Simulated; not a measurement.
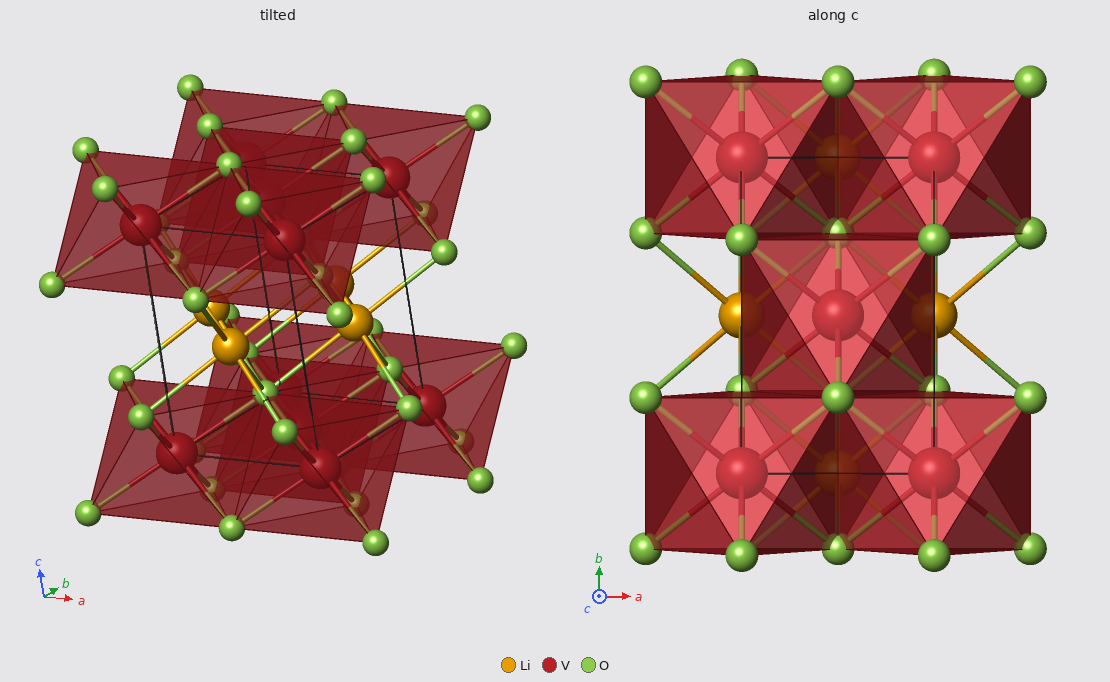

Polyhedral model, viewed slightly off an axis and along the c axis. The parallelepiped is the unit cell. Some neighbours outside the box are added.

LiVO2, a = 2.955 Å, b = 5.164 Å, c = 5.207 Å, α = 110.01°, β = 90.00°, γ = 90.00°. Strictly the space group is C2/m (No. 12, within 0.01 Å). It is a distorted form of a rhombohedral (trigonal R) structure, space group R-3m (No. 166) within 0.25 Å: α-NaFeO₂ type. Starting structure: a structure as deposited in the Crystallography Open Database. Earlier steps of the study, as a rule a relaxation of our own, may have changed the cell and positions, so they can lie some per cent off the listed ones. The program was used for an electronic-structure calculation on it.

This one geometry was computed with an electronic-structure code (DFT, plane waves, PAW) at three levels of theory: PBE+U (U_eff = 2.00 eV on V d), PBE+U (U_eff = 3.00 eV on V d) and PBE+U (U_eff = 5.00 eV on V d).

Question: Which level gives the highest pressure at this volume, and what does that say about its equilibrium volume?

Answer: Highest: PBE+U (U_eff = 5.00 eV on V d) (2.4 GPa), which points to the largest equilibrium volume. Lowest, with the smallest volume: PBE+U (U_eff = 2.00 eV on V d) (-2.0 GPa). Levels within 0.5 GPa of each other can't be told apart.

Question: How does the band gap change with the level of theory?

Answer: PBE+U (U_eff = 2.00 eV on V d): a gap of 1.02 eV on the k-mesh; PBE+U (U_eff = 3.00 eV on V d): a gap of 1.59 eV on the k-mesh; PBE+U (U_eff = 5.00 eV on V d): a gap of 2.72 eV on the k-mesh.

Question: Collect the results in a table.

Answer:
| level | cutoff (eV) | k-mesh of the run's cell | gap (eV) | pressure (GPa) | absolute moment (μB/atom) |
| --- | --- | --- | --- | --- | --- |
| PBE+U (U_eff = 2.00 eV on V d) | 420 | 10×10×5 | 1.02 | -2.0 | 0.50 |
| PBE+U (U_eff = 3.00 eV on V d) | 420 | 10×10×5 | 1.59 | -0.3 | 0.51 |
| PBE+U (U_eff = 5.00 eV on V d) | 420 | 10×10×5 | 2.72 | 2.4 | 0.52 |

Gaps are taken on the k-mesh, the band path or extra points of each run.

Time and hardware: 3 timed runs behind this (PBE+U single point; inputs of 8 atoms) took 14 to 25 s of wall time each, on 4 threads of Arm Neoverse V2. Launch command: `dft run input.yaml --threads 4 --pin off --max-ram 7168MiB --backend cpu --events-out ev --progress --plain --runs-dir out`. The hosts were shared, so the times are rough. The program was a development build.
